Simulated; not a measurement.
# RbCl (Fm-3m): a series of runs

One crystal, RbCl, is run at these levels: PBEsol; tasks: single point.

Program: an electronic-structure code. These are calculated values, not measurements. Logs are shortened: lines on timing, memory, paths and dates and some standing lists are left out, and cuts for length are marked.

### 1 The crystal as given

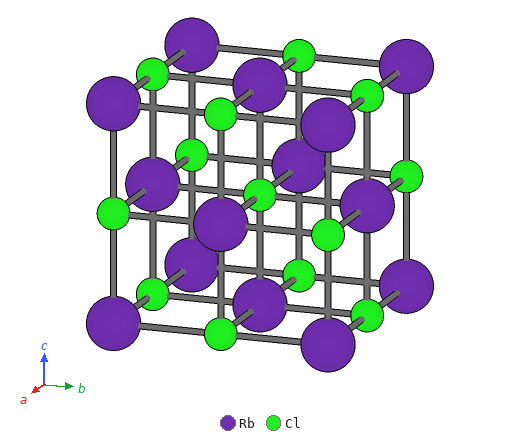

The structure, seen slightly off an axis (rubidium purple, chlorine green).

### 2 Single point, PBEsol, 32.99 Å³/atom (volume scaled by 0.94)

Contents of input.yaml:

```yaml
crystal:
  lattice:
    - [0.0, 3.2071649199, 3.2071649199]
    - [3.2071649199, 0.0, 3.2071649199]
    - [3.2071649199, 3.2071649199, 0.0]
  atoms:
    - { symbol: Rb, position: [0.0, 0.0, 0.0] }
    - { symbol: Cl, position: [0.5, 0.5, 0.5] }
kpoints:
  mp_grid: { grid: [7, 7, 7] }
scf:
  occupations: { method: fermi_dirac, width: 0.05 }
hamiltonian:
  xc: pbesol
  pseudopotentials: { kind: all_electron, lapw: { basis_error: 0.0005 } }
output:
  forces: true
  stress: true
  eigenvalues: true
```

Potentials or basis: all-electron LAPW, scalar-relativistic.

Launch:

```
$ dft run input.yaml --threads 1 --pin off --max-ram 3072MiB --backend cpu --events-out ev --progress --plain --runs-dir out
```

The log of the run:

```text
Warning: RAYON_NUM_THREADS=1 ignored (pool sized by the plan → 1); use --threads N
LAPW: plane waves up to 6.195 Å⁻¹, error target 5.0e-4 eV per atom; small_component_spin mean_spin; Cl in spheres of 1.573 Å, 15 of its electrons in bands, Dirac shells []; Rb in spheres of 1.634 Å, 25 of its electrons in bands, Dirac shells [] (how accurate: hamiltonian.pseudopotentials.lapw.basis_error, Limitations)
Engine: dft, aarch64-unknown-linux-gnu
Pseudopotentials: kind: all_electron
Pseudopotential: Rb, LAPW, valence charge 25, lapw/all_electron/scalar/gaussian/Rb, Koelling and Harmon's equation, gaussian nucleus
Pseudopotential: Cl, LAPW, valence charge 15, lapw/all_electron/scalar/gaussian/Cl, Koelling and Harmon's equation, gaussian nucleus
Functional definition: PBEsol
  exchange = pbesol_x
  correlation = pbesol_c
Crystal: 2 atoms, lattice volume = 65.977 Å³
Basis set: ecut = 146.2068457634035 eV, 259 PW (Γ), exchange–correlation at level 2
Bands: 24, of which v1, the nominal top of the filled ones, is band 20 counted from 1 (19 counted from 0)
Symmetry: 48 space group operations
Space group: Fm-3m (ITA 225), of the structure as read, at distance tolerance 4.0e-5 Å
k-points: 20 of 343
Non-local potential: Rb, projectors of the file, none
Non-local potential: Cl, projectors of the file, none
Initial density: superposition of atomic densities (chi_scale 0.1, normalization cell, long waves kept (reshape's long-wave potential 0.00 eV rms))
Initial wavefunctions: plane waves of lowest kinetic energy (no species holds an atomic orbital)
Functional: x = pbesol(κ = 0.804, μ = 0.12345679012345678), c = pbesol(β = 0.046)
iter 1 solved again at ethr=1.20e-3 eV; its pass at ethr=1.00e-1 eV (dr2=4.81e-1 eV) is discarded
SCF iter   1: F=—  HF=-93615.799526 eV  |F-HF|=—  |Δ(HF+E_count)|=         —  Δρ=1.73e-2  dr2=4.80e-1  ethr=1.20e-3  ⟨swp⟩=2.5  Hψ=2846  notcnv=0
preconditioner: auto → none  [insulator: Δε(μ)=5.837 eV  Ē_g=14.026 eV  σ=0.050 eV  W_gap=1.00  n_scr=14 (ndim 8)  ℏωp=17.1 eV  f_vac=0.190  D(μ)=0.00/eV (n_scr^D=0)  ε∞_Penn≈2.5]
iter 2 solved again at ethr=4.30e-5 eV; its pass at ethr=1.20e-3 eV (dr2=1.72e-2 eV) is discarded
SCF iter   2: F=—  HF=-93615.493635 eV  |F-HF|=—  |Δ(HF+E_count)|=   3.06e-1  Δρ=3.52e-3  dr2=1.72e-2  ethr=4.30e-5  ⟨swp⟩=2.0  Hψ=2575  notcnv=0
SCF iter   3: F=—  HF=-93615.490982 eV  |F-HF|=—  |Δ(HF+E_count)|=         —  Δρ=2.68e-3  dr2=1.12e-2  ethr=4.29e-5  ⟨swp⟩=2.0  Hψ=1560  notcnv=0
the basis was enlarged: its passes take 48.9 KiB over the memory plan, 1 of 1 planned eigensolver slots
SCF iter   4: F=—  HF=-93615.496433 eV  |F-HF|=—  |Δ(HF+E_count)|=   5.45e-3  Δρ=1.17e-3  dr2=2.13e-3  ethr=2.81e-5  ⟨swp⟩=2.0  Hψ=1533  notcnv=0
SCF iter   5: F=—  HF=-93615.497790 eV  |F-HF|=—  |Δ(HF+E_count)|=   1.36e-3  Δρ=2.84e-4  dr2=1.24e-4  ethr=5.33e-6  ⟨swp⟩=3.0  Hψ=1578  notcnv=0
SCF iter   6: F=—  HF=-93615.497932 eV  |F-HF|=—  |Δ(HF+E_count)|=   1.43e-4  Δρ=4.67e-5  dr2=3.18e-6  ethr=3.11e-7  ⟨swp⟩=3.0  Hψ=1526  notcnv=0
SCF iter   7: F=-93615.497928 eV  HF=-93615.497928 eV  |F-HF|=1.87e-8  |Δ(HF+E_count)|=   4.57e-6  Δρ=1.34e-6  dr2=1.12e-9  ethr=7.95e-9  ⟨swp⟩=3.0  Hψ=1612  notcnv=0
SCF 1 converged in 7 iterations: F = -93615.497928 eV  dr2 = 1.12e-9
SCF converged after 7 iterations
Free energy (F): -93615.497928 eV
Harris-Foulkes:  -93615.497928 eV  (|F-HF|=1.87e-8)
Internal energy: -93615.497928 eV  (E = F + TS)
E sigma→0 (E₀):  -93615.497928 eV
Fermi energy:    5.120963 eV
--- Per-component energies (eV) ---
  E_band       = -3851.049616
  E_kinetic    = 95950.981080
  E_xc         = -3443.277787
  E_electrostatic = -186123.201220  (all electrons and nuclei)
  E_smearing   = -0.000000  (= −TS)
  E_closure    = 0.000000  (closes the sum)
  E_atoms      = -93608.657328  (free atoms, spherical and without spin; not in F)
  Σ components = -93615.497928   (vs F -93615.497928, Δ=0.00e0)
  Basis errors (estimates in eV, not in F): energy 2.2e-4 per atom: plane waves 2.1e-4 (1.1e-4 summed), levels above the bands 7.8e-57, relativity 1.5e-8, radial functions 1.9e-5, core shells 3.0e-7; eigenvalues (radial functions only) 4.7e-6; not estimated: angular momenta, meshes, grids; target (lapw.basis_error) 5.0e-4; muffin-tin radii Cl 1.573 Å, Rb 1.634 Å
--- Forces (eV/Å), atoms counted from 1 ---
  atom   1  Rb    -0.00000000     0.00000000    -0.00000000
  atom   2  Cl     0.00000000    -0.00000000    -0.00000000
  max |Σ_I F_I| component: 1.07e-31 eV/Å
--- Stress (GPa, compression-positive) ---
        1.148201       0.000000       0.000000
        0.000000       1.148201       0.000000
        0.000000       0.000000       1.148201
  P = ⅓ Tr σ = 1.1482 GPa (11.482 kbar)
--- Band table (eV; the first three rows and the last of 20) ---
  k-point 0: bands = ["-240.1165", "-213.7462", "-213.7462", "-213.7462", "-179.3231", "-179.3231", "-179.3231", "-93.1601", "-93.1601", "-93.1601", "-93.1592", "-93.1592", "-21.2034", "-9.5449", "-5.2584", "-5.2584", "-5.2584", "2.4968", "2.4968", "2.4968", "7.5773", "10.4172", "10.4172", "10.4172"]
  k-point 1: bands = ["-240.1165", "-213.7462", "-213.7462", "-213.7462", "-179.3231", "-179.3231", "-179.3231", "-93.1601", "-93.1601", "-93.1601", "-93.1592", "-93.1592", "-21.1988", "-9.5630", "-5.2610", "-5.2610", "-5.2487", "2.2630", "2.4116", "2.4116", "8.0896", "10.2715", "10.6926", "10.6926"]
  k-point 2: bands = ["-240.1165", "-213.7462", "-213.7462", "-213.7462", "-179.3231", "-179.3231", "-179.3231", "-93.1601", "-93.1601", "-93.1601", "-93.1592", "-93.1592", "-21.1885", "-9.6033", "-5.2667", "-5.2667", "-5.2275", "1.8233", "2.2308", "2.2308", "9.2545", "10.2373", "11.4801", "11.4801"]
  k-point 19: bands = ["-240.1165", "-213.7462", "-213.7462", "-213.7462", "-179.3231", "-179.3231", "-179.3231", "-93.1601", "-93.1601", "-93.1601", "-93.1592", "-93.1592", "-21.1725", "-9.5432", "-5.5210", "-5.4453", "-5.2463", "1.9486", "2.2368", "2.2425", "9.8205", "10.5691", "12.1040", "12.2172"]
```

It took 4.4 s on 1 thread of Arm Neoverse V2, shared host; peak memory 0.24 GiB.

Results:

| Item | Value |
| --- | --- |
| Free energy | -93615.4979 eV |
| Pressure | 1.1 GPa |
| Band gap on the k mesh | 5.08 eV, direct |

### 3 Single point, PBEsol, 33.69 Å³/atom (volume scaled by 0.96)

Edit input.yaml of step 2 so:

```diff
@@ -2,5 +2,5 @@
   lattice:
-    - [0.0, 3.2071649199, 3.2071649199]
-    - [3.2071649199, 0.0, 3.2071649199]
-    - [3.2071649199, 3.2071649199, 0.0]
+    - [0.0, 3.2297513325, 3.2297513325]
+    - [3.2297513325, 0.0, 3.2297513325]
+    - [3.2297513325, 3.2297513325, 0.0]
   atoms:
```

Potentials or basis: all-electron LAPW, scalar-relativistic.

Launch:

```
$ dft run input.yaml --threads 1 --pin off --max-ram 3072MiB --backend cpu --events-out ev --progress --plain --runs-dir out
```

It took 4.4 s on 1 thread of Arm Neoverse V2, shared host; peak memory 0.24 GiB.

The run converged. Its results:

| Quantity | Value |
| --- | --- |
| Free energy | -93615.5060 eV |
| Pressure | 0.7 GPa |
| Band gap on the k mesh | 5.01 eV, direct |

### 4 Single point, PBEsol, 34.39 Å³/atom (volume scaled by 0.98)

Edit input.yaml of step 3 so:

```diff
@@ -2,5 +2,5 @@
   lattice:
-    - [0.0, 3.2297513325, 3.2297513325]
-    - [3.2297513325, 0.0, 3.2297513325]
-    - [3.2297513325, 3.2297513325, 0.0]
+    - [0.0, 3.2520261836, 3.2520261836]
+    - [3.2520261836, 0.0, 3.2520261836]
+    - [3.2520261836, 3.2520261836, 0.0]
   atoms:
```

Launch:

```
$ dft run input.yaml --threads 1 --pin off --max-ram 3072MiB --backend cpu --events-out ev --progress --plain --runs-dir out
```

Run time: 4.4 s. Hardware: 1 thread of Arm Neoverse V2, shared host; peak memory 0.24 GiB.

It converged, with:

```
Free energy            : -93615.5104 eV
Pressure               : 0.3 GPa
Band gap on the k mesh : 4.95 eV, direct
```

Caveat: an odd mesh through Γ misses points on the zone boundary, where band edges often lie.

### 5 Single point, PBEsol, 35.09 Å³/atom

Edit input.yaml of step 4 so:

```diff
@@ -2,5 +2,5 @@
   lattice:
-    - [0.0, 3.2520261836, 3.2520261836]
-    - [3.2520261836, 0.0, 3.2520261836]
-    - [3.2520261836, 3.2520261836, 0.0]
+    - [0.0, 3.274, 3.274]
+    - [3.274, 0.0, 3.274]
+    - [3.274, 3.274, 0.0]
   atoms:
```

Launch:

```
$ dft run input.yaml --threads 1 --pin off --max-ram 3072MiB --backend cpu --events-out ev --progress --plain --runs-dir out
```

Run time: 4.4 s. Hardware: 1 thread of Arm Neoverse V2, shared host; peak memory 0.24 GiB.

The run converged. Its results:

| Property | Result |
| --- | --- |
| Free energy | -93615.5116 eV |
| Pressure | 0.0 GPa |
| Band gap on the k mesh | 4.89 eV, direct |

Caveat: an odd mesh through Γ misses points on the zone boundary, where band edges often lie.

### 6 Single point, PBEsol, 35.80 Å³/atom (volume scaled by 1.02)

Edit input.yaml of step 5 so:

```diff
@@ -2,5 +2,5 @@
   lattice:
-    - [0.0, 3.274, 3.274]
-    - [3.274, 0.0, 3.274]
-    - [3.274, 3.274, 0.0]
+    - [0.0, 3.2956827511, 3.2956827511]
+    - [3.2956827511, 0.0, 3.2956827511]
+    - [3.2956827511, 3.2956827511, 0.0]
   atoms:
```

Potentials or basis: all-electron LAPW, scalar-relativistic.

Launch:

```
$ dft run input.yaml --threads 1 --pin off --max-ram 3072MiB --backend cpu --events-out ev --progress --plain --runs-dir out
```

Wall time 4.3 s (1 thread of Arm Neoverse V2, shared host); peak memory 0.24 GiB.

Results (log left out):

```
Free energy            : -93615.5099 eV
Pressure               : -0.3 GPa
Band gap on the k mesh : 4.83 eV, direct
```

Caveat: an odd mesh through Γ misses points on the zone boundary, where band edges often lie.

### 7 Single point, PBEsol, 36.50 Å³/atom (volume scaled by 1.04)

Edit input.yaml of step 6 so:

```diff
@@ -2,5 +2,5 @@
   lattice:
-    - [0.0, 3.2956827511, 3.2956827511]
-    - [3.2956827511, 0.0, 3.2956827511]
-    - [3.2956827511, 3.2956827511, 0.0]
+    - [0.0, 3.3170838881, 3.3170838881]
+    - [3.3170838881, 0.0, 3.3170838881]
+    - [3.3170838881, 3.3170838881, 0.0]
   atoms:
```

Launch:

```
$ dft run input.yaml --threads 1 --pin off --max-ram 3072MiB --backend cpu --events-out ev --progress --plain --runs-dir out
```

Wall time 4.2 s (1 thread of Arm Neoverse V2, shared host); peak memory 0.24 GiB.

It converged, with:

* Free energy: -93615.5057 eV
* Pressure: -0.6 GPa
* Band gap on the k mesh: 4.78 eV, direct

Caveat: an odd mesh through Γ misses points on the zone boundary, where band edges often lie.

### 8 Single point, PBEsol, 37.20 Å³/atom (volume scaled by 1.06)

Edit input.yaml of step 7 so:

```diff
@@ -2,5 +2,5 @@
   lattice:
-    - [0.0, 3.3170838881, 3.3170838881]
-    - [3.3170838881, 0.0, 3.3170838881]
-    - [3.3170838881, 3.3170838881, 0.0]
+    - [0.0, 3.3382123806, 3.3382123806]
+    - [3.3382123806, 0.0, 3.3382123806]
+    - [3.3382123806, 3.3382123806, 0.0]
   atoms:
```

Launch:

```
$ dft run input.yaml --threads 1 --pin off --max-ram 3072MiB --backend cpu --events-out ev --progress --plain --runs-dir out
```

Wall time 4.3 s (1 thread of Arm Neoverse V2, shared host); peak memory 0.25 GiB.

Results (log left out):

* Free energy: -93615.4992 eV
* Pressure: -0.9 GPa
* Band gap on the k mesh: 4.73 eV, direct

Caveat: an odd mesh through Γ misses points on the zone boundary, where band edges often lie.
